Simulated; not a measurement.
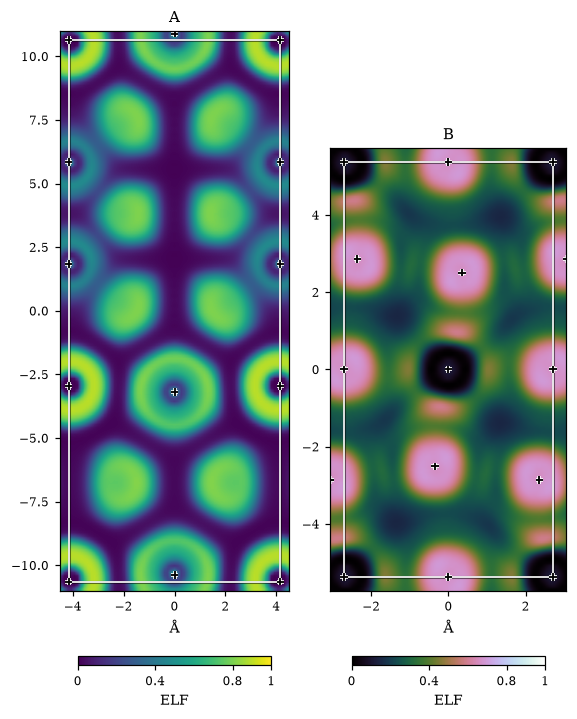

The electron localisation function of 2 systems, each on a plane through atoms (crosses mark nuclei in the plane).

Theory: DFT PBEsol, scalar-relativistic, plane waves, PAW.

System 1: Cs$_{3}$Bi$_{2}$I$_{9}$, the (100) plane of the conventional cell. Space group P6₃/mmc.

System 2: Al$_{3}$Pt$_{5}$, the (001) plane of the conventional cell. Space group Pbam; a cell that goes back to a database of computed crystals (as listed there, or changed since), not necessarily the ambient phase.

```xyz
16
Lattice="5.4129 0.0000 0.0000 0.0000 10.7520 0.0000 0.0000 0.0000 3.9559" Properties=species:S:1:pos:R:3 pbc="T T T"
Al    1.0065    6.8766    1.9779
Al    4.4064    3.8755    1.9779
Al    3.7129    9.2515    1.9779
Al    1.7000    1.5006    1.9779
Al    2.7064    5.3760    0.0000
Al    0.0000    0.0000    0.0000
Pt    1.5764    4.2160    1.9779
Pt    3.8365    6.5360    1.9779
Pt    4.2828    1.1600    1.9779
Pt    1.1300    9.5920    1.9779
Pt    2.3555    7.8858    0.0000
Pt    3.0574    2.8663    0.0000
Pt    5.0620    8.2423    0.0000
Pt    0.3509    2.5097    0.0000
Pt    2.7064    0.0000    0.0000
Pt    0.0000    5.3760    0.0000
```

Q: Match each panel to its system.

A: Panel A is system 1, Cs$_{3}$Bi$_{2}$I$_{9}$: the plane holds Cs, Bi and I. Panel B is system 2, Al$_{3}$Pt$_{5}$: the plane holds Al and Pt. Al–Pt (2.53 Å): the ELF is about 0.50 at the midpoint.

Timing: of two timed runs behind this (PBEsol single point; inputs of 16 to 28 atoms), the shorter needed 2.3 min of wall time and the longer 13 min, on 8 threads of Arm Neoverse V1 or Intel Xeon at 2.5 GHz (Skylake/Cascade Lake). Launch command: `dft run input.yaml --threads 8 --pin off --max-ram 22528MiB --backend cpu --events-out ev --progress --plain --runs-dir out`. The hosts were shared, so the times are rough. The program was a development build.
